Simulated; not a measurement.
Here is a crystal structure:

```
Mo Se
1.0
     3.27142    0.00000    0.00000
    -1.63571    2.83313    0.00000
     0.00000    0.00000   19.74596
Mo Se
3 6
Direct
  0.00000 0.00000 0.00024
  0.66667 0.33333 0.33357
  0.33333 0.66667 0.66691
  0.33333 0.66667 0.24931
  0.66667 0.33333 0.08445
  0.00000 0.00000 0.58264
  0.33333 0.66667 0.41778
  0.66667 0.33333 0.91598
  0.00000 0.00000 0.75112
```

**Summarise the structure in words.**

Formula: MoSe$_{2}$. The lattice is rhombohedral (trigonal R) and the space group R3m (No. 160). One cell contains 3 Mo, 6 Se, 9 atoms in all. The polyhedra are MoSe6 trigonal prisms; they share edges. Around each Mo lie six Se in a trigonal prismatic arrangement at 2.52 Å. Each Se atom is coordinated by three Mo in a trigonal pyramidal arrangement at 2.52 Å. Some metal-metal contacts may not be counted. The contacts within bonding distance build MoSe2 layers parallel to (001).

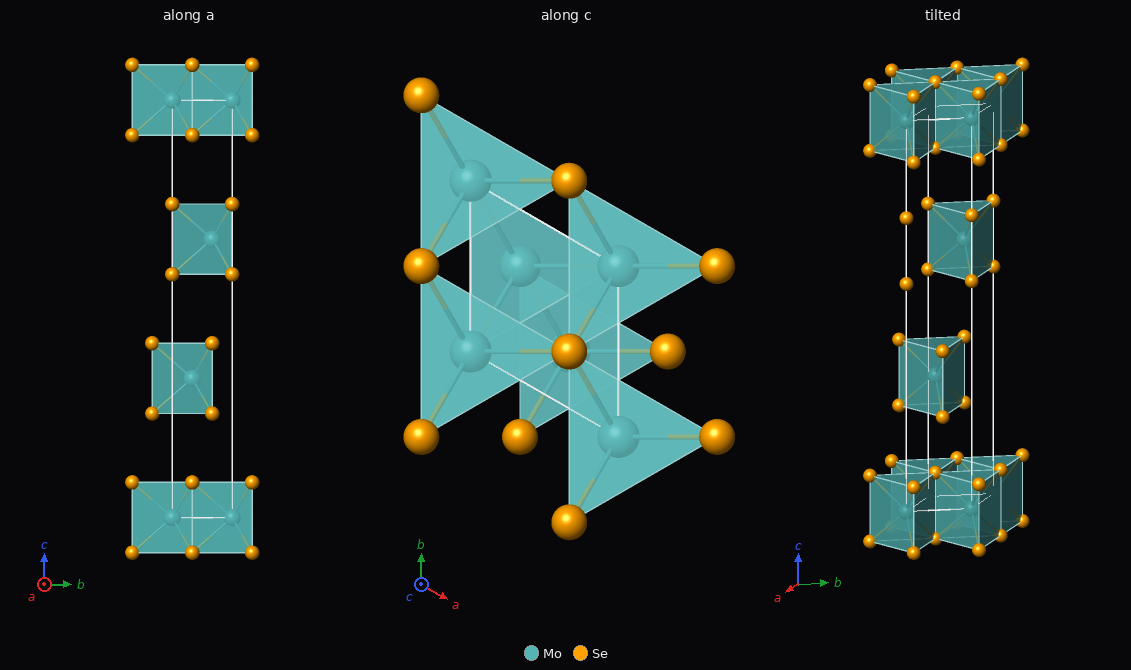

Shown here is a polyhedral view of the crystal, taken along the a axis, along the c axis and slightly off an axis. The edges of the conventional unit cell are marked. Some atoms of the next cells are drawn as well. Colours: molybdenum teal, selenium orange.

Starting structure: a structure listed in the Materials Project, with elements exchanged, so it need not be a known form of the compound. Earlier steps of the study, as a rule a relaxation of our own, may have changed the cell and positions, so they can lie some per cent off the listed ones. An electronic-structure calculation with the program was run on it.

Timing: the run behind this (3 atoms in its input, 2 SCF iterations) took 46 s (wall time) on one thread of Intel Xeon Platinum 8259CL (Skylake/Cascade Lake), with a peak memory of 0.55 GiB. Launch command: `dft run input.yaml --threads 1 --pin off --max-ram 2560MiB --backend cpu --events-out ev --progress --plain --runs-dir out`. The host was shared, and the program was a development build.
